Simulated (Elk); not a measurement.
## Single-point calculation of HgS

System: HgS (2 atoms in the cell).
Method: DFT, TB-mBJ exchange potential with LDA correlation, all-electron APW+lo, Dirac cores, scalar-relativistic bands; ground state, no spin polarisation (Elk 11.2.3 (patched build)).

The structure derives from an entry of the Crystallography Open Database. Its volume is 0.98 times that of the source entry. It belongs to a series of runs on one base structure; here: TB-mBJ, volume scaled by 0.98.

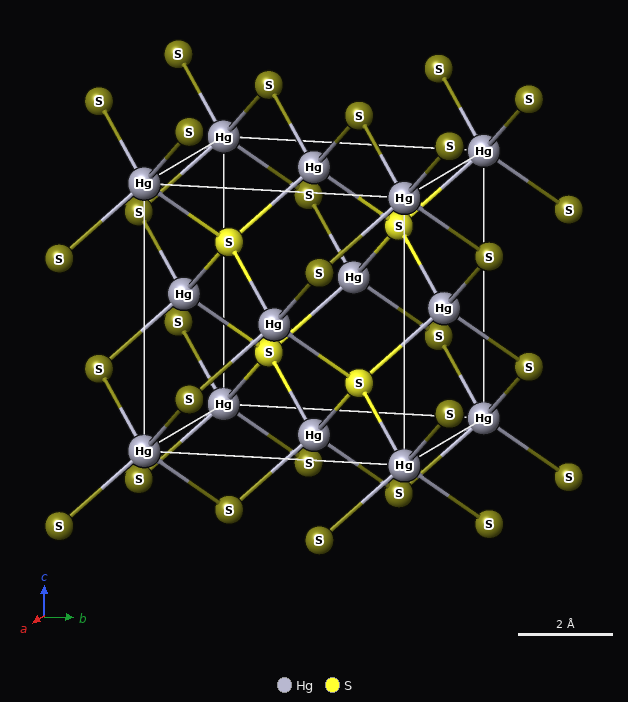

**Figure 1.** The input geometry (ball-and-stick view of the cell 4 times as large as that of the calculation, set on its symmetry axes, seen slightly off an axis; neighbours outside the cell are drawn fainter). Near neighbours in the crystal (not all of them lie inside the picture): Hg has 4 S at 2.52 Å; S has 4 Hg at 2.52 Å.

**Results in brief**

- outcome: converged
- space group (tolerance 0.01 Å): F-43m (216)
- energy without exchange and correlation: −19661.153853 hartree
- Fermi energy: 0.197342 hartree
- gap on the k-point mesh: 0.79 eV
- hardware: 1 thread of Arm Neoverse V1, 24 GiB of memory available, shared host
- wall time: 77 s
- peak memory: 0.07 GiB

**Notes**

The program warns: core states of species 1 leak from the muffin-tin; core states of species 2 leak from the muffin-tin. Spin–orbit coupling is left out, which matters for Hg.

**Input (elk.in)**
```
tasks
  0

xctype
  100 208 12

rgkmax
  7.5

gmaxvr
  14.0

lmaxapw
  9

lmaxo
  7

lmaxi
  2

nrmtscf
  1.5

lradstp
  4

nempty
  5

epspot
  0.6

epsengy
  1e-07

maxscl
  120

swidth
  0.001

mixtype
  1

beta0
  0.15

sppath
  './'

avec
  0.00000000000 5.49194631073 5.49194631073
  5.49194631073 0.00000000000 5.49194631073
  5.49194631073 5.49194631073 0.00000000000

atoms
  2
  'Hg.in'
  1
  0.000000000000 0.000000000000 0.000000000000   0.000 0.000 0.000
  'S.in'
  1
  0.750000000000 0.750000000000 0.750000000000   0.000 0.000 0.000

ngridk
  8 8 8
```

Launch command:
```bash
OMP_NUM_THREADS=1 elk
```

**Standard output**
```
┌─────────────────────────────────┐
│ Elk code version 11.2.3 started │
└─────────────────────────────────┘

Info(readinput): the functional depends on the density's gradient
 twice the muffin-tin radial points are taken where nrmtscf is not given

┌──────────────────┐
│ Current task : 0 │
└──────────────────┘

Warning(gndstate): core states of species 1 leak from the muffin-tin :   0.4901451157E-03

Warning(gndstate): core states of species 2 leak from the muffin-tin :   0.3614621407E-03

┌──────────────────┐
│ Elk code stopped │
└──────────────────┘
```

**INFO.OUT (set-up, first and last loops)**
```
┌─────────────────────────┐
│ Elk code version 11.2.3 │
└─────────────────────────┘

All units are atomic (Hartree, Bohr, etc.)

┌─────────────────────────────────────────────────┐
│ Ground-state run starting from atomic densities │
└─────────────────────────────────────────────────┘

Lattice vectors :
   0.000000000       5.491946311       5.491946311
   5.491946311       0.000000000       5.491946311
   5.491946311       5.491946311       0.000000000

Reciprocal lattice vectors :
 -0.5720363011      0.5720363011      0.5720363011
  0.5720363011     -0.5720363011      0.5720363011
  0.5720363011      0.5720363011     -0.5720363011

Unit cell volume      :    331.2903948
Brillouin zone volume :   0.7487395268

Muffin-tin inner radius fraction :   0.1000000000E-01

Nuclei treated as point charges

Species : 1 (Hg)
 parameters loaded from : Hg.in
 name : mercury
 nuclear charge    :   -80.00000000
 electronic charge :    80.00000000
 atomic mass :    365653.2015
 muffin-tin radius :    2.460000000
 number of radial points in muffin-tin :   1049
 inner part over the whole radius :   0.9750025688E-02
 number on inner part of muffin-tin    :    757
 approximate nuclear radius :   0.1038385165E-03
 number of mesh points to nuclear radius :    414
 atomic positions (lattice), magnetic fields (Cartesian) :
  1 :   0.00000000  0.00000000  0.00000000    0.00000000  0.00000000  0.00000000

Species : 2 (S)
 parameters loaded from : S.in
 name : sulphur
 nuclear charge    :   -16.00000000
 electronic charge :    16.00000000
 atomic mass :    58450.91931
 muffin-tin radius :    1.940000000
 number of radial points in muffin-tin :    597
 inner part over the whole radius :   0.9055291896E-02
 number on inner part of muffin-tin    :    417
 approximate nuclear radius :   0.6195814986E-04
 number of mesh points to nuclear radius :    201
 atomic positions (lattice), magnetic fields (Cartesian) :
  1 :   0.75000000  0.75000000  0.75000000    0.00000000  0.00000000  0.00000000

Total number of atoms per unit cell :    2
Total muffin-tin volume :    92.94221748
 ratio of muffin-tin to unit cell volume :   0.2805460675

Spin treatment :
 spin-unpolarised

Number of Bravais lattice symmetries :   48
Number of crystal symmetries         :   24
Crystal has no inversion symmetry
Complex Hermitian eigensolver will be used

k-point grid :      8     8     8
k-point offset :    0.000000000       0.000000000       0.000000000
k-point set is reduced with full crystal symmetry group
Total number of k-points :       43

Muffin-tin radius times maximum |G+k| :    7.500000000
 using average radius
Maximum |G+k| for APW functions       :    3.409090909
Maximum (1/2)|G+k|²                   :    5.810950413
Maximum |G| for potential and density :    14.00000000
Constant for pseudocharge density :    9
 order of it for each species :   16  16
 order of it for pair densities of each species (exact exchange by exxq0 0: 17) :   14   8
Radial integration step length :    4

G-vector grid sizes :     35    35    35
Number of G-vectors :    15353

Maximum angular momentum used for
 APW functions            :    9
 outer part of muffin-tin :    7
 inner part of muffin-tin :    2

Total nuclear charge    :   -96.00000000
Total core charge       :    72.00000000
Total valence charge    :    24.00000000
Total excess charge     :    0.000000000
Total electronic charge :    96.00000000

Effective Wigner radius, rₛ :   0.9374533543

Number of empty states         :     10
Total number of valence states :     23
Total number of core states    :     72

Third-order local-orbitals added for an l without core states : T
Total number of local-orbitals :     32

Using Libxc version 7.0.0
Exchange-correlation functional :    100   208    12
 mgga_x_tb09; lda_c_pw
 gradient requirement :    6
 meta-GGA
 potential-only functional

Smearing type :    3
 Fermi-Dirac
Smearing width :   0.1000000000E-02
Effective electronic temperature (K) :    315.7750248

Mixing type :    1
 Adaptive linear mixing

Kohn-Sham potential initialised from atomic data

┌──────────────────────────────┐
│ Self-consistent loop started │
└──────────────────────────────┘

┌─────────────────┐
│ Loop number : 1 │
└─────────────────┘

Energies :
 Fermi                       :    -0.60349466119846
 sum of occupied eigenvalues :     -12873.084415665
 electron kinetic            :      23462.387539887
 core electron kinetic       :      23167.097003716
 Coulomb                     :     -43382.039392133
 Coulomb potential           :     -35101.934574574
 nuclear-nuclear             :     -1482.6163717576
 electron-nuclear            :     -48716.721676609
 Hartree                     :      6817.2986562337
 Madelung                    :     -25831.072104846
 xc potential                :     -1233.5373809777
 exchange                    :      0.0000000000000
 correlation                 :      0.0000000000000
 electron entropic           :    -0.18573636622027E-04
 total energy                :     -19919.651870819

Charges :
 core                        :    72.00000000
 valence                     :    24.00000000
 interstitial                :    1.910722317
 muffin-tins (core leakage)
  species : 1 (Hg)
   atom 1                    :    79.05615329     (  0.9174290538E-04)
  species : 2 (S)
   atom 1                    :    15.03312440     (  0.8806493216E-04)
 total in muffin-tins        :    94.08927768
 total calculated charge     :    95.99972945
 total charge                :    96.00000000
 error                       :   0.2705521447E-03

Tran-Blaha '09 constant c :    1.500338415

[... loops left out ...]

┌──────────────────┐
│ Loop number : 26 │
└──────────────────┘

Energies :
 Fermi                       :     0.19734161704010
 sum of occupied eigenvalues :     -12359.094335712
 electron kinetic            :      23111.610518713
 core electron kinetic       :      22896.540880884
 Coulomb                     :     -42772.764372067
 Coulomb potential           :     -34926.189419565
 nuclear-nuclear             :     -1482.6163717576
 electron-nuclear            :     -47675.291338265
 Hartree                     :      6385.1433379559
 Madelung                    :     -25309.669662284
 xc potential                :     -544.51543485968
 exchange                    :      0.0000000000000
 correlation                 :      0.0000000000000
 electron entropic           :    -0.97850093392627E-10
 total energy                :     -19661.153853354

Charges :
 core                        :    72.00000000
 valence                     :    24.00000000
 interstitial                :    4.132328498
 muffin-tins (core leakage)
  species : 1 (Hg)
   atom 1                    :    78.11814158     (  0.4901451157E-03)
  species : 2 (S)
   atom 1                    :    13.74952992     (  0.3614621407E-03)
 total in muffin-tins        :    91.86767150
 total calculated charge     :    95.99905366
 total charge                :    96.00000000
 error                       :   0.9463373831E-03

Tran-Blaha '09 constant c :    1.300925294

┌──────────────────────────────┐
│ Self-consistent loop stopped │
└──────────────────────────────┘

Warning : core states of species 1 leak from the muffin-tin :   0.4901451157E-03

Warning : core states of species 2 leak from the muffin-tin :   0.3614621407E-03

Wrote STATE.OUT
```

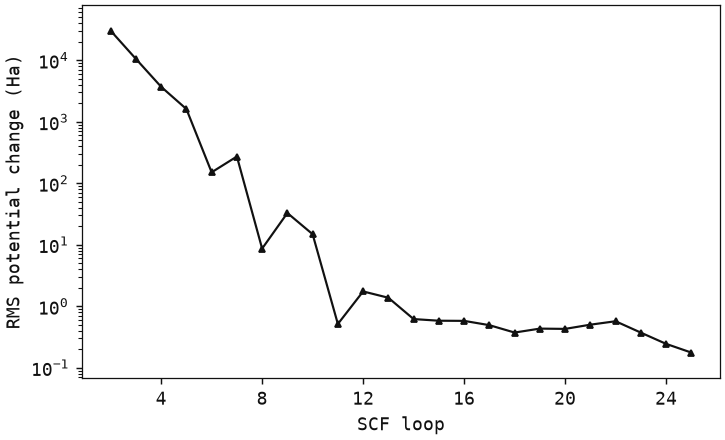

**Figure 2.** Convergence of the self-consistent field: RMS potential change against the SCF loop. The residual lingers near 0.5 from about step 14 to 25 before it falls again.
